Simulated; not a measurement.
# Nb3Sn (Pm-3n): a series of runs

One crystal, Nb3Sn, is run at these levels: PBEsol; tasks: relaxation of cell and atoms.

Program: an electronic-structure code. These are calculated values, not measurements. Logs are shortened: lines on timing, memory, paths and dates and some standing lists are left out, and cuts for length are marked.

### 1 Starting point

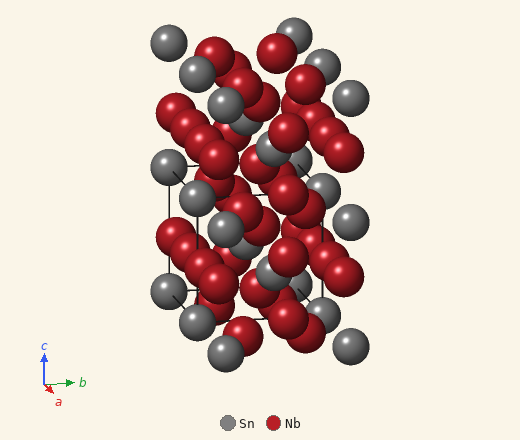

The structure, seen slightly off an axis (tin grey, niobium red).

### 2 Relaxation of cell and atoms, PBEsol

input.yaml

```yaml
crystal:
  lattice:
    - [5.2821, 0.0, 0.0]
    - [0.0, 5.2821, 0.0]
    - [0.0, 0.0, 5.2821]
  atoms:
    - { symbol: Sn, position: [0.5, 0.5, 0.5] }
    - { symbol: Sn, position: [0.0, 0.0, 0.0] }
    - { symbol: Nb, position: [0.0, 0.5, 0.25] }
    - { symbol: Nb, position: [0.0, 0.5, 0.75] }
    - { symbol: Nb, position: [0.5, 0.25, 0.0] }
    - { symbol: Nb, position: [0.75, 0.0, 0.5] }
    - { symbol: Nb, position: [0.5, 0.75, 0.0] }
    - { symbol: Nb, position: [0.25, 0.0, 0.5] }
hamiltonian:
  xc: pbesol
  pseudopotentials: { kind: paw }
kpoints:
  mp_grid: { grid: [5, 5, 5] }
scf:
  occupations: { method: fermi_dirac, width: 0.05 }
output:
  forces: true
  stress: true
  eigenvalues: true
relax:
  f_tol: 0.01
  max_steps: 40
  cell: { stress_tol: 0.05 }
```

Potentials or basis: built-in PAW.

The run is started by

```
dft run input.yaml --threads 4 --pin off --max-ram 11264MiB --backend cpu --events-out ev --progress --plain --runs-dir out
```

What it wrote:

```text
Warning: RAYON_NUM_THREADS=4 ignored (pool sized by the plan → 4); use --threads N
Engine: dft, aarch64-unknown-linux-gnu
Pseudopotentials: kind: paw
Pseudopotential: Sn, paw, valence charge 14, recommended cutoff 420 eV (normal), Sn.paw
Pseudopotential: Nb, paw, valence charge 13, recommended cutoff 420 eV (normal), Nb.paw
Functional definition: PBEsol
  exchange = pbesol_x
  correlation = pbesol_c
Crystal: 8 atoms, lattice volume = 147.374 Å³
Basis set: ecut = 420 eV, 2897 PW (Γ), exchange–correlation on 72×72×72 points (8 copies of the dense FFT grid, shifted against one another)
Bands: 64, of which v1, the nominal top of the filled ones, is band 53 counted from 1 (52 counted from 0)
Symmetry: 48 space group operations
Space group: Pm-3n (ITA 223), of the structure as read, at distance tolerance 5.3e-5 Å
k-points: 10 of 125
Non-local potential: Sn, projectors of the file, l = 0: 2, l = 1: 2, l = 2: 2, l = 3: 2
Non-local potential: Nb, projectors of the file, l = 0: 3, l = 1: 2, l = 2: 2, l = 3: 1
PAW form: soft (Blöchl's): semilocal exchange-correlation on the pseudo side does not see the compensation charge
PAW frozen core: Sn, regenerated for the run's functional, and the local potential with it (the file was generated under x = pbe(κ = 0.804, μ = 0.2195149727645171), c = pbe(β = 0.06672455060314922))
PAW frozen core: Nb, regenerated for the run's functional, and the local potential with it (the file was generated under x = pbe(κ = 0.804, μ = 0.2195149727645171), c = pbe(β = 0.06672455060314922))
PAW one-centre angular grid: Sn, 590 points (default); XC on 64 Gauss nodes
PAW one-centre angular grid: Nb, 590 points (default); XC on 64 Gauss nodes
Initial density: superposition of atomic densities (neutral atoms: chi_scale 0, normalization atom), corrected by the library's trained network
Initial wavefunctions: pseudopotential atomic-orbital guess
Functional: x = pbesol(κ = 0.804, μ = 0.12345679012345678), c = pbesol(β = 0.046)
SCF iter   1: F=—  HF=-38874.025809 eV  |F-HF|=—  |Δ(HF+E_count)|=         —  Δρ=6.09e-3  dr2=4.90e-2  ethr=1.77e-3  ⟨swp⟩=6.0  Hψ=2250  notcnv=0  defer=2
preconditioner: auto → Kerker (q_TF=auto, 2.582 Å⁻¹)  [metal: Δε(μ)=0.017 eV  Ē_g=10.878 eV  σ=0.050 eV  W_gap=0.08  n_scr=32 (ndim 8)  ℏωp=23.3 eV  f_vac=0.000  D(μ)=14.59/eV (n_scr^D=178)]
SCF iter   2: F=—  HF=-38874.014821 eV  |F-HF|=—  |Δ(HF+E_count)|=   1.10e-2  Δρ=3.20e-3  dr2=1.44e-2  ethr=4.62e-5  ⟨swp⟩=2.0  Hψ=1167  notcnv=0  defer=21
SCF iter   3: F=—  HF=-38874.010184 eV  |F-HF|=—  |Δ(HF+E_count)|=   4.64e-3  Δρ=3.55e-4  dr2=1.62e-4  ethr=1.36e-5  ⟨swp⟩=2.1  Hψ=835  notcnv=0  defer=21
SCF iter   4: F=—  HF=-38874.010149 eV  |F-HF|=—  |Δ(HF+E_count)|=   3.51e-5  Δρ=7.47e-5  dr2=6.17e-6  ethr=1.53e-7  ⟨swp⟩=2.1  Hψ=1046  notcnv=0  defer=21
SCF iter   5: F=—  HF=-38874.010276 eV  |F-HF|=—  |Δ(HF+E_count)|=   1.28e-4  Δρ=1.62e-5  dr2=3.32e-7  ethr=5.82e-9  ⟨swp⟩=2.2  Hψ=776  notcnv=0  defer=21
SCF iter   6: F=-38874.010276 eV  HF=-38874.010276 eV  |F-HF|=1.54e-9  |Δ(HF+E_count)|=   6.25e-8  Δρ=2.67e-6  dr2=6.78e-9  ethr=9.43e-11  ⟨swp⟩=9.2  Hψ=2440  notcnv=0
SCF 1 converged in 6 iterations: F = -38874.010276 eV  dr2 = 6.78e-9
relax step   1: F+E_penalty+E_count = -38874.01027618 eV  Δ(F+E_penalty+E_count) = +0.000e0 eV  max|allowed force component| = 2.139e-17 eV/Å  Δτ_max = 0.0000 Å  P = -2.183 GPa  Ω = 147.374 Å³  (6 SCF iters, dr2 threshold 1.00e-7 eV, accepted)
Crystal: 8 atoms, lattice volume = 140.006 Å³
Basis set: ecut = 420 eV, 2777 PW (Γ), exchange–correlation on 72×72×72 points (8 copies of the dense FFT grid, shifted against one another)
Initial density: handed on by an earlier stage of this run
Initial wavefunctions: those handed on with the density
iter 1 solved again at ethr=6.82e-6 eV; its pass at ethr=3.10e-3 eV (dr2=7.23e-3 eV) is discarded
SCF iter   1: F=—  HF=-38873.903494 eV  |F-HF|=—  |Δ(HF+E_count)|=         —  Δρ=2.37e-3  dr2=7.65e-3  ethr=6.82e-6  ⟨swp⟩=2.3  Hψ=3050  notcnv=0
preconditioner: auto → Kerker (q_TF=auto, 2.605 Å⁻¹)  [metal: Δε(μ)=0.050 eV  Ē_g=11.029 eV  σ=0.050 eV  W_gap=0.25  n_scr=32 (ndim 8)  ℏωp=23.9 eV  f_vac=0.000  D(μ)=13.37/eV (n_scr^D=170)]
SCF iter   2: F=—  HF=-38873.902744 eV  |F-HF|=—  |Δ(HF+E_count)|=   7.49e-4  Δρ=1.41e-3  dr2=2.91e-3  ethr=6.82e-6  ⟨swp⟩=1.9  Hψ=665  notcnv=0
SCF iter   3: F=—  HF=-38873.902084 eV  |F-HF|=—  |Δ(HF+E_count)|=   6.60e-4  Δρ=1.91e-4  dr2=6.72e-5  ethr=2.74e-6  ⟨swp⟩=2.0  Hψ=836  notcnv=0
SCF iter   4: F=—  HF=-38873.902127 eV  |F-HF|=—  |Δ(HF+E_count)|=   4.30e-5  Δρ=4.16e-5  dr2=2.05e-6  ethr=6.34e-8  ⟨swp⟩=2.0  Hψ=934  notcnv=0
iter 5 did not close the SCF: its close was put off for the readings that it lacked (scf_convergence_deferred on its scf_iter line)
SCF iter   5: F=-38873.902126 eV  HF=-38873.902126 eV  |F-HF|=1.27e-7  |Δ(HF+E_count)|=   1.16e-6  Δρ=8.69e-6  dr2=1.88e-7  ethr=1.94e-9  ⟨swp⟩=2.0  Hψ=926  notcnv=0
SCF iter   6: F=-38873.902126 eV  HF=-38873.902126 eV  |F-HF|=2.03e-9  |Δ(HF+E_count)|=   4.02e-8  Δρ=2.77e-6  dr2=5.88e-9  ethr=1.77e-10  ⟨swp⟩=5.1  Hψ=2393  notcnv=0
SCF 2 converged in 6 iterations: F = -38873.902126 eV  dr2 = 5.88e-9
[... 38 lines left out ...]
iter 5 did not close the SCF: its close was put off for the readings that it lacked (scf_convergence_deferred on its scf_iter line)
SCF iter   5: F=-38874.023096 eV  HF=-38874.023096 eV  |F-HF|=0.00e0  |Δ(HF+E_count)|=  7.28e-12  Δρ=2.03e-8  dr2=4.57e-13  ethr=1.00e-12  ⟨swp⟩=1.0  Hψ=640  notcnv=0
iter 6 did not close the SCF: its close was put off for the readings that it lacked (scf_convergence_deferred on its scf_iter line)
SCF iter   6: F=-38874.023096 eV  HF=-38874.023096 eV  |F-HF|=7.28e-12  |Δ(HF+E_count)|=  1.46e-11  Δρ=3.05e-9  dr2=1.46e-14  ethr=1.00e-12  ⟨swp⟩=1.0  Hψ=640  notcnv=0
iter 7 did not close the SCF: its close was put off for the readings that it lacked (scf_convergence_deferred on its scf_iter line)
SCF iter   7: F=-38874.023096 eV  HF=-38874.023096 eV  |F-HF|=7.28e-12  |Δ(HF+E_count)|=  7.28e-12  Δρ=1.45e-9  dr2=7.87e-15  ethr=1.00e-12  ⟨swp⟩=1.0  Hψ=640  notcnv=0
SCF iter   8: F=-38874.023096 eV  HF=-38874.023096 eV  |F-HF|=7.28e-12  |Δ(HF+E_count)|=    0.00e0  Δρ=6.23e-10  dr2=1.23e-15  ethr=1.00e-12  ⟨swp⟩=1.0  Hψ=1320  notcnv=0
SCF 5 converged in 8 iterations: F = -38874.023096 eV  dr2 = 1.23e-15
relax step   5: F+E_penalty+E_count = -38874.02309640 eV  Δ(F+E_penalty+E_count) = +4.870e-4 eV  max|allowed force component| = 4.785e-17 eV/Å  Δτ_max = 0.0000 Å  P = +0.003 GPa  Ω = 145.511 Å³  stress off target by 2.65e-3 GPa  SCF on the basis re-selected at this cell (its energy is not comparable with the rows above)  (8 SCF iters)
basis re-selected at this cell: Δ(F+E_penalty+E_count) = +4.870e-4 eV, ΔP = -0.000 GPa vs the last step (what re-selecting the basis moved, of the pressure what is left beyond the Pulay correction that the steps carried, after the strain that the cell walked since its last selection, with what the two solves' SCF thresholds leave and, on support functions, any second-order correction that the steps lacked; it is no measure of the basis error at this ecutwfc). This SCF's stress stands 2.65e-3 GPa from its target on what of the cell is left free (relax.cell.stress_tol is 5.00e-2 GPa) and its largest allowed force component is 4.78e-17 eV/Å (relax.f_tol is 1.00e-2 eV/Å): within both
SCF converged after 8 iterations
Free energy (F): -38874.023096 eV
Harris-Foulkes:  -38874.023096 eV  (|F-HF|=7.28e-12)
Internal energy: -38873.911571 eV  (E = F + TS)
E sigma→0 (E₀):  -38873.967334 eV
Entropy (-TS):   -0.111525 eV (-13.941 meV/atom)
Fermi energy:    17.371890 eV
--- Per-component energies (eV) ---
  E_band       = -416.095533
  E_kinetic    = 2753.320372
  E_local      = -5329.557525  (includes V_loc(G=0)·N_el)
  E_nonlocal   = 672.044821
  E_hartree    = 2168.053217
  E_xc         = -1807.602468
  E_vxc        = -1472.722590  (∫ρ·V_xc dr)
  E_paw        = -26245.361796  (= ΣΔE_a)
  E_vpaw       = -1375.287079  (= ΣTr[D̂ρ^β])
  E_aug_tail   = 0.000034  (compensation charges beyond the density's cutoff)
  E_ewald      = -11086.510159
  E_core_change = 1.701933  (= ΣΔE_core)
  E_smearing   = -0.111525  (= −TS)
  E_closure    = 0.000000  (closes the sum)
  Σ components = -38874.023096   (vs F -38874.023096, Δ=0.00e0)
--- Forces (eV/Å), atoms counted from 1 ---
  atom   1  Sn     0.00000000     0.00000000     0.00000000
  atom   2  Sn     0.00000000     0.00000000    -0.00000000
  atom   3  Nb    -0.00000000    -0.00000000    -0.00000000
  atom   4  Nb     0.00000000     0.00000000     0.00000000
  atom   5  Nb    -0.00000000     0.00000000     0.00000000
  atom   6  Nb    -0.00000000    -0.00000000     0.00000000
  atom   7  Nb     0.00000000    -0.00000000    -0.00000000
  atom   8  Nb     0.00000000     0.00000000    -0.00000000
  max |Σ_I F_I| component: 1.50e-17 eV/Å
--- Stress (GPa, compression-positive) ---
        0.002649      -0.000000       0.000000
       -0.000000       0.002649      -0.000000
        0.000000      -0.000000       0.002649
  P = ⅓ Tr σ = 0.0026 GPa (0.026 kbar)
--- Band table (eV; the first three rows and the last of 10) ---
  k-point 0: bands = ["-37.0295", "-36.9510", "-36.9510", "-36.7159", "-36.7159", "-36.7159", "-14.0254", "-14.0254", "-13.8681", "-13.2872", "-13.2872", "-13.2872", "-12.9097", "-12.9097", "-12.9097", "-12.8854", "-12.8854", "-12.8854", "-12.7879", "-12.7879", "-12.7879", "-12.1507", "-12.1507", "-12.1507", "-3.3463", "-3.3463", "-3.3300", "-3.3300", "-3.3042", "-3.3042", "-3.3042", "-3.3009", "-3.3009", "-3.3009", "8.0299", "9.5603", "13.7174", "13.7174", "13.7174", "14.0929", "14.0929", "14.0929", "14.5656", "14.5656", "15.0620", "15.5447", "15.5447", "15.5447", "15.9744", "16.8372", "16.8372", "16.8372", "17.3316", "17.3316", "19.8145", "19.8145", "19.8145", "19.9177", "20.9444", "20.9444", "21.1155", "21.1155", "21.2551", "21.2551"]
  k-point 1: bands = ["-37.0175", "-36.9566", "-36.9337", "-36.7409", "-36.7159", "-36.7159", "-14.0190", "-13.9693", "-13.7803", "-13.2832", "-13.2832", "-13.2444", "-12.9503", "-12.9503", "-12.9227", "-12.8982", "-12.8358", "-12.8358", "-12.7997", "-12.7997", "-12.7997", "-12.3406", "-12.1513", "-12.1513", "-3.3456", "-3.3424", "-3.3320", "-3.3296", "-3.3084", "-3.3084", "-3.3041", "-3.3018", "-3.3018", "-3.3014", "8.2521", "9.4948", "13.4757", "13.7809", "13.8012", "13.8012", "14.2153", "14.2153", "14.4962", "15.1330", "15.3450", "15.4080", "15.5244", "15.5244", "16.0898", "16.8065", "16.8917", "16.8917", "17.3982", "17.4119", "19.4004", "19.6780", "19.6780", "20.3749", "20.5057", "20.6287", "20.8208", "20.8923", "20.8923", "21.0152"]
  k-point 2: bands = ["-36.9938", "-36.9720", "-36.8800", "-36.8050", "-36.7159", "-36.7159", "-14.0010", "-13.9759", "-13.3762", "-13.2775", "-13.2775", "-13.1393", "-13.0206", "-12.9710", "-12.9710", "-12.8679", "-12.8303", "-12.8291", "-12.8291", "-12.8177", "-12.7896", "-12.7896", "-12.1521", "-12.1521", "-3.3428", "-3.3380", "-3.3340", "-3.3301", "-3.3171", "-3.3171", "-3.3036", "-3.3025", "-3.3015", "-3.3015", "8.7855", "9.2681", "12.9213", "13.1047", "13.9167", "13.9167", "14.4124", "14.4124", "15.2809", "15.3618", "15.6382", "15.8063", "15.8063", "16.3743", "16.5110", "16.5658", "16.5658", "16.6611", "16.9937", "17.2901", "18.6159", "19.5914", "19.5914", "19.7208", "20.1675", "20.2459", "20.3326", "20.3326", "20.5255", "20.9625"]
  k-point 9: bands = ["-36.8993", "-36.8839", "-36.8839", "-36.8102", "-36.8102", "-36.8022", "-13.4248", "-13.4248", "-13.4009", "-13.2068", "-13.2045", "-13.0799", "-13.0799", "-12.9733", "-12.9556", "-12.9099", "-12.9099", "-12.8508", "-12.8508", "-12.8262", "-12.8262", "-12.7726", "-12.7704", "-12.7704", "-3.3331", "-3.3331", "-3.3327", "-3.3327", "-3.3185", "-3.3185", "-3.3169", "-3.3156", "-3.3135", "-3.3135", "9.6237", "9.6729", "13.2767", "13.5556", "13.5556", "14.2284", "14.2284", "14.6239", "15.6117", "15.6379", "15.6379", "16.1423", "16.1423", "16.2668", "17.0327", "17.0327", "17.2952", "17.3586", "17.3586", "17.3902", "17.5983", "17.5983", "18.1979", "18.1979", "19.8130", "19.8524", "19.8524", "20.0290", "20.1369", "20.4180"]
--- Relaxed structure (4 steps of the walk, 3 accepted, 1 SCFs on fresh bases) ---
  F+E_penalty+E_count = -38874.02309640 eV   max|allowed force component| = 4.785e-17 eV/Å   (the final SCF, on the basis selected at the relaxed cell)
  cell:  # Å, volume = 145.5107 Å³
    - [5.259748026978389, 2.527783052008247e-34, -9.62964972193618e-35]
    - [2.4475359709921125e-34, 5.259748026978389, 0.0]
    - [1.6049416203226964e-34, 0.0, 5.259748026978389]
  atoms:
    - { symbol: Sn, position: [0.5, 0.5, 0.5] }
    - { symbol: Sn, position: [-1.2130076815815707e-35, 2.6408435337759314e-37, 2.1067403471695576e-36] }
    - { symbol: Nb, position: [1.1038132523198242e-35, 0.5, 0.25] }
    - { symbol: Nb, position: [6.480451997490578e-36, 0.5, 0.75] }
    - { symbol: Nb, position: [0.5, 0.25, 2.077067947913638e-37] }
    - { symbol: Nb, position: [0.75, -3.695697327323498e-35, 0.5] }
    - { symbol: Nb, position: [0.5, 0.75, 2.077067947913638e-37] }
    - { symbol: Nb, position: [0.25, 4.9879303149183477e-36, 0.5] }
```

Run time: 7.8 s. Hardware: 4 threads of Arm Neoverse V2, shared host; peak memory 0.57 GiB.

What came out:

| Quantity | Value |
| --- | --- |
| Free energy | -38874.0231 eV |
| Relaxed volume | 18.19 Å³/atom |
| Relaxed cell | a = 5.260 Å, b = 5.260 Å, c = 5.260 Å, α = 90.00°, β = 90.00°, γ = 90.00° |
| Space group after relaxing (to 0.05 Å) | Pm-3n (No. 223) |
| Energy gained by relaxing | 1.6 meV/atom |
| Ionic steps | 4 |
| Pressure after relaxing | 0.0 GPa |
| Band gap on the k mesh | none (metal or under the smearing width) |

The path:
| step | energy change (eV) | largest force (eV/Å) | volume (Å³) |
| --- | --- | --- | --- |
| 1 | 0.0000 | 0.0000 | 147.37 |
| 2 | -0.0132 | 0.0000 | 145.63 |
| 3 | -0.0133 | 0.0000 | 145.51 |
| 4 | -0.0128 | 0.0000 | 145.51 |

Final structure:
```cif
data_structure
_symmetry_space_group_name_H-M 'P 1'
_symmetry_Int_Tables_number 1
_cell_length_a 5.2597
_cell_length_b 5.2597
_cell_length_c 5.2597
_cell_angle_alpha 90.000
_cell_angle_beta 90.000
_cell_angle_gamma 90.000
_cell_volume 145.51
loop_
_atom_site_label
_atom_site_type_symbol
_atom_site_fract_x
_atom_site_fract_y
_atom_site_fract_z
_atom_site_occupancy
Sn1 Sn 0.50000 0.50000 0.50000 1
Sn2 Sn 0.00000 0.00000 0.00000 1
Nb1 Nb 0.00000 0.50000 0.25000 1
Nb2 Nb 0.00000 0.50000 0.75000 1
Nb3 Nb 0.50000 0.25000 0.00000 1
Nb4 Nb 0.75000 0.00000 0.50000 1
Nb5 Nb 0.50000 0.75000 0.00000 1
Nb6 Nb 0.25000 0.00000 0.50000 1
```

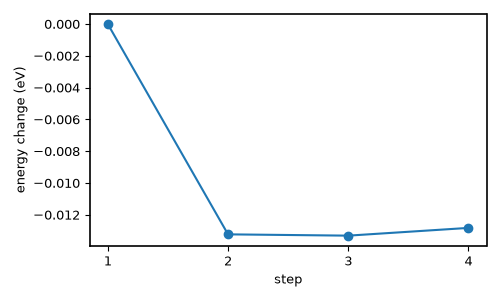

Energy along the run.

Caveat: the plane-wave basis is chosen anew once the cell has moved, so the energies of steps on either side of that aren't comparable; the PAW data sets come from PBE, with cores solved anew for the run's functional, which leaves a small shift of forces and pressure.

### 3 Relaxation of cell and atoms, PBEsol, target pressure 2 GPa, at which the enthalpy is minimised

Changes to input.yaml since step 2:

```diff
@@ -25,2 +25,6 @@
   eigenvalues: true
+  write_density: true
+  write_potential: true
+  elf: true
+  volumetric_format: npy
 relax:
@@ -28,2 +32,2 @@
   max_steps: 40
-  cell: { stress_tol: 0.05 }
+  cell: { stress_tol: 0.05, p_target: 2.0 }
```

Potentials or basis: built-in PAW.

The run is started by

```
dft run input.yaml --threads 4 --pin off --max-ram 11264MiB --backend cpu --events-out ev --progress --plain --runs-dir out
```

It took 8.4 s on 4 threads of Arm Neoverse V2, shared host; peak memory 0.57 GiB.

The run converged. Its results:

```yaml
Free_energy: -38874.0133 eV
Relaxed_volume: 17.99 Å³/atom
Relaxed_cell: a = 5.240 Å, b = 5.240 Å, c = 5.240 Å, α = 90.00°, β = 90.00°, γ = 90.00°
Space_group_after_relaxing_to_0.05_Å: Pm-3n (No. 223)
Energy_change_on_relaxing_the_enthalpy_is_what_falls: -0.4 meV/atom
Ionic_steps: 4
Pressure_after_relaxing: 2.0 GPa
Band_gap_on_the_k_mesh: none (metal or under the smearing width)
```

Step by step:
| step | energy change (eV) | largest force (eV/Å) | volume (Å³) |
| --- | --- | --- | --- |
| 1 | 0.0000 | 0.0000 | 147.37 |
| 2 | -0.0081 | 0.0000 | 144.31 |
| 3 | -0.0039 | 0.0000 | 143.92 |
| 4 | -0.0030 | 0.0000 | 143.92 |

Final structure:
```cif
data_structure
_symmetry_space_group_name_H-M 'P 1'
_symmetry_Int_Tables_number 1
_cell_length_a 5.2405
_cell_length_b 5.2405
_cell_length_c 5.2405
_cell_angle_alpha 90.000
_cell_angle_beta 90.000
_cell_angle_gamma 90.000
_cell_volume 143.92
loop_
_atom_site_label
_atom_site_type_symbol
_atom_site_fract_x
_atom_site_fract_y
_atom_site_fract_z
_atom_site_occupancy
Sn1 Sn 0.50000 0.50000 0.50000 1
Sn2 Sn 0.00000 0.00000 0.00000 1
Nb1 Nb 0.00000 0.50000 0.25000 1
Nb2 Nb 0.00000 0.50000 0.75000 1
Nb3 Nb 0.50000 0.25000 0.00000 1
Nb4 Nb 0.75000 0.00000 0.50000 1
Nb5 Nb 0.50000 0.75000 0.00000 1
Nb6 Nb 0.25000 0.00000 0.50000 1
```

Levels at points of the mesh, in eV from the Fermi level:
| k point | band 50 | band 51 | band 52 | band 53 | band 54 | band 55 | band 56 | band 57 |
| --- | --- | --- | --- | --- | --- | --- | --- | --- |
| (0.00, 0.00, 0.00) | -0.55 | -0.55 | -0.55 | -0.04 | -0.04 | 2.47 | 2.47 | 2.47 |

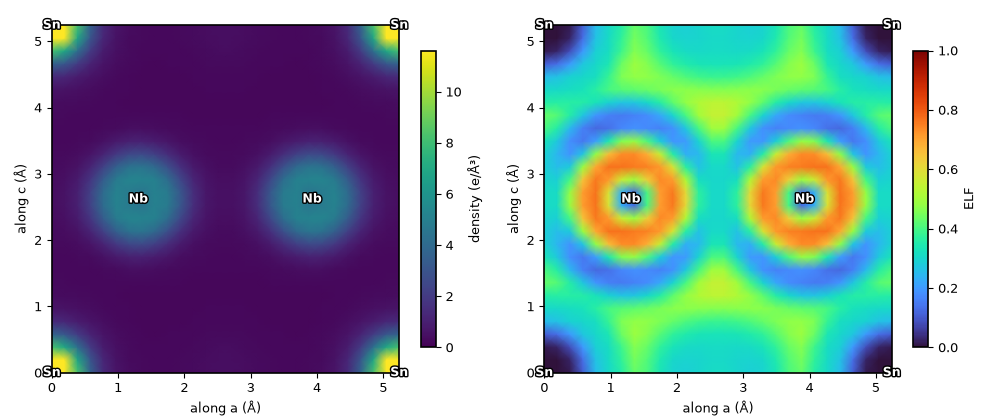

Density (left) and ELF (right) in the ac plane at y = 0.000 (fractional), which holds Sn and Nb. Only atoms in the plane are labelled; the density scale stops at 11.61 e/Å³. Both are smooth PAW fields of the valence electrons: close to the nuclei they are not physical.

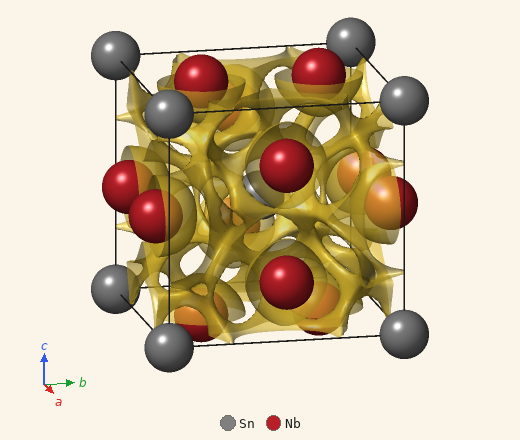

Surface of ELF = 0.43, just under the lower of the main maxima, in one cell; it is cut at the cell's faces.

Maxima of ELF: 0.55 between the atoms, 1.8 Å from Nb; 0.49 beside Sn, off the lines to its neighbours, 1.5 Å from Sn.

Caveat: the plane-wave basis is chosen anew once the cell has moved, so the energies of steps on either side of that aren't comparable; the PAW data sets come from PBE, with cores solved anew for the run's functional, which leaves a small shift of forces and pressure.

[end of part 1 of 2]
